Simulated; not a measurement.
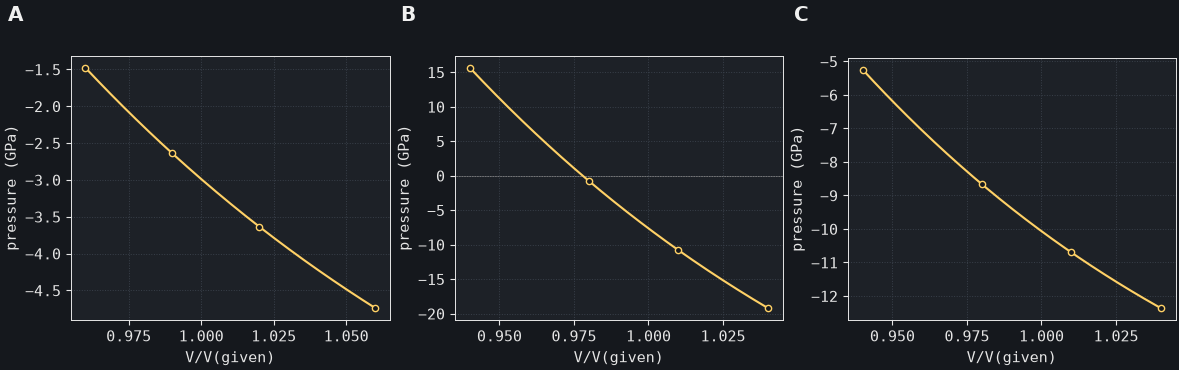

Each panel shows the pressure against V/V(given) for one of these solids: Cu₂Se, F-43m (No. 216), 16.6 Å³/atom; Li₂S, Fm-3m (No. 225), 15.5 Å³/atom; NbIr₃, Pm-3m (No. 221), 14.7 Å³/atom.

Method: periodic Kohn-Sham DFT of a crystal at fixed atoms, scaled to the stated factor times the given cell; pressure positive in compression, energy less spherical unpolarised free atoms. Level: LDA.

Which panel belongs to which solid?

Answer. A is Li₂S (pressure from −4.739 GPa to −1.475 GPa); B is NbIr₃ (pressure from −19.2 GPa to 15.7 GPa); C is Cu₂Se (pressure from −12.360 GPa to −5.246 GPa).

For Cu₂Se, limits of the calculation: the volumes run don't bracket the minimum of the energy, so any equilibrium value is extrapolated.

For Li₂S, limits of the calculation: PAW files made with PBE; the volumes run don't bracket the minimum of the energy, so any equilibrium value is extrapolated.

For NbIr₃, limits of the calculation: field gradient without spin-orbit coupling on heavy atoms; no gap: field gradients move with the k mesh; no spin-orbit coupling on heavy atoms.

Run times: 12 timed runs behind this (inputs of 3 to 4 atoms) needed 1.5 to 31 s of wall time each (median 24 s), on one thread of Arm Neoverse V1 or Arm Neoverse V2. The hosts were shared, so the times are rough. The program was a development build.
